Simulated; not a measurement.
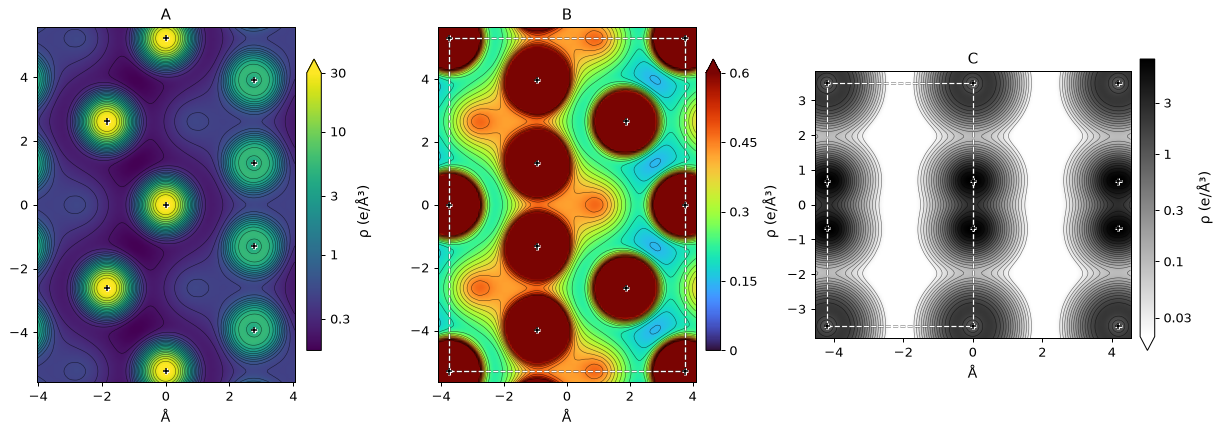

The valence pseudo-density of 3 systems, each on a plane through atoms (crosses mark nuclei in the plane).

These are results of DFT PBE, scalar-relativistic, plane waves, PAW, not measurements.

System 1: RbO2, the (100) plane of the conventional cell. Space group I4/mmm; computed without spin polarisation.

System 2: ZrW2, the (110) plane of the conventional cell. Space group Fd-3m; changed on purpose from its base cell (volume × 0.94); computed pressure about 15 GPa in this cell.

```xyz
24
Lattice="7.4978 0.0000 0.0000 0.0000 7.4978 0.0000 0.0000 0.0000 7.4978" Properties=species:S:1:pos:R:3 pbc="T T T"
Zr    3.7489    0.0000    0.0000
Zr    0.0000    3.7489    0.0000
Zr    0.0000    0.0000    3.7489
Zr    3.7489    3.7489    3.7489
Zr    5.6234    1.8745    1.8745
Zr    1.8745    5.6234    1.8745
Zr    1.8745    1.8745    5.6234
Zr    5.6234    5.6234    5.6234
W     0.9372    0.9372    0.9372
W     4.6861    4.6861    0.9372
W     4.6861    0.9372    4.6861
W     0.9372    4.6861    4.6861
W     0.9372    2.8117    2.8117
W     4.6861    6.5606    2.8117
W     4.6861    2.8117    6.5606
W     0.9372    6.5606    6.5606
W     2.8117    2.8117    0.9372
W     6.5606    6.5606    0.9372
W     6.5606    2.8117    4.6861
W     2.8117    6.5606    4.6861
W     2.8117    0.9372    2.8117
W     6.5606    4.6861    2.8117
W     6.5606    0.9372    6.5606
W     2.8117    4.6861    6.5606
```

System 3: HfW2, the (011) plane of the conventional cell. Space group Fd-3m; changed on purpose from its base cell (volume × 0.91); computed pressure about 25 GPa in this cell.

```yaml
crystal:
  lattice:
    - [7.38300, 0.00000, 0.00000]
    - [0.00000, 7.38300, 0.00000]
    - [0.00000, 0.00000, 7.38300]
  atoms:
    - { symbol: Hf, position: [0.00000, 0.00000, 0.00000] }
    - { symbol: Hf, position: [0.50000, 0.50000, 0.00000] }
    - { symbol: Hf, position: [0.50000, 0.00000, 0.50000] }
    - { symbol: Hf, position: [0.00000, 0.50000, 0.50000] }
    - { symbol: Hf, position: [0.25000, 0.25000, 0.25000] }
    - { symbol: Hf, position: [0.75000, 0.75000, 0.25000] }
    - { symbol: Hf, position: [0.75000, 0.25000, 0.75000] }
    - { symbol: Hf, position: [0.25000, 0.75000, 0.75000] }
    - { symbol: W, position: [0.62500, 0.12500, 0.12500] }
    - { symbol: W, position: [0.12500, 0.62500, 0.12500] }
    - { symbol: W, position: [0.12500, 0.12500, 0.62500] }
    - { symbol: W, position: [0.62500, 0.62500, 0.62500] }
    - { symbol: W, position: [0.62500, 0.37500, 0.37500] }
    - { symbol: W, position: [0.12500, 0.87500, 0.37500] }
    - { symbol: W, position: [0.12500, 0.37500, 0.87500] }
    - { symbol: W, position: [0.62500, 0.87500, 0.87500] }
    - { symbol: W, position: [0.87500, 0.37500, 0.12500] }
    - { symbol: W, position: [0.37500, 0.87500, 0.12500] }
    - { symbol: W, position: [0.37500, 0.37500, 0.62500] }
    - { symbol: W, position: [0.87500, 0.87500, 0.62500] }
    - { symbol: W, position: [0.87500, 0.12500, 0.37500] }
    - { symbol: W, position: [0.37500, 0.62500, 0.37500] }
    - { symbol: W, position: [0.37500, 0.12500, 0.87500] }
    - { symbol: W, position: [0.87500, 0.62500, 0.87500] }
```

Match each panel to its system.

Panel A is system 3, HfW2: the plane holds Hf and W. W–W (2.61 Å): the density is about 0.5 e/Å³ at the midpoint. Panel B is system 2, ZrW2: the plane holds Zr and W. W–W (2.65 Å): ρ at the midpoint is about 0.47 e/Å³. Panel C is system 1, RbO2: the plane holds Rb and O. O–O (1.34 Å): ρ is about 2.6 e/Å³ halfway.

Wall-clock times: PBE single point (2 runs, 6 atoms), 10 to 25 s each; PBE cell relaxation (3 atoms), 2.8 min. They ran on one thread of Arm Neoverse N1 or Arm Neoverse V1. Launch command: `dft run input.yaml --threads 1 --pin off --max-ram 2560MiB --backend cpu --events-out ev --progress --plain --runs-dir out`. Each time covers all that its run computed. The hosts were shared, and the program was a development build.
